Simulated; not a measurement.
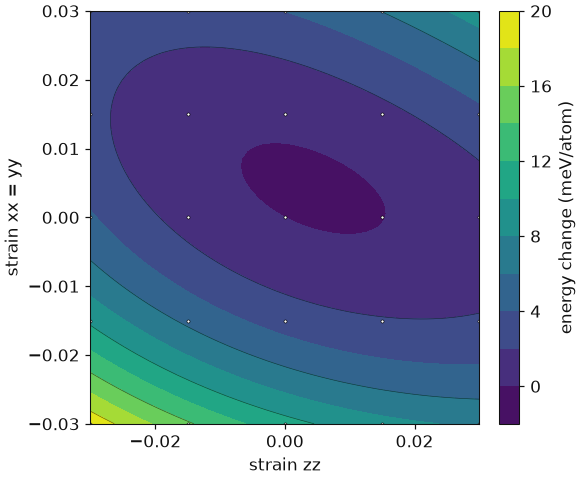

The picture above shows the map of the energy change over strain zz and strain xx = yy.

Method: biaxial strain in the xy plane and strain along z of a crystal, fractional coordinates fixed, by plane-wave density functional theory with PAW datasets, free energies less that of the undisturbed cell. Level: PBE, no spin polarisation.

For which of these solids was it computed?
A. MgTe, P6_3/mmc (No. 194), 26.4 Å³/atom
B. LiCl, Fm-3m (No. 225), 16.9 Å³/atom
C. Na, Im-3m (No. 229), 38.0 Å³/atom

B, LiCl: energy change from −0.02 meV/atom to 19.45 meV/atom. The others give: Na, energy change from −0.62 meV/atom to 10.62 meV/atom; MgTe, energy change from 0.00 meV/atom to 43.35 meV/atom.

For LiCl, limits of the calculation: reference crystal is not relaxed.

For MgTe, limits of the calculation: odd k mesh can miss points on the zone edge; reference crystal is not relaxed.

For Na, limits of the calculation: reference crystal is not relaxed.

Time and hardware: 75 of the runs behind this (PBE single point) took 0.85 to 3.9 s of wall time each (median 2.1 s), on one thread of Arm Neoverse V2 or virtual AMD Turin (Zen 5), where recorded. Some hosts were shared with other jobs. The program was a development build.
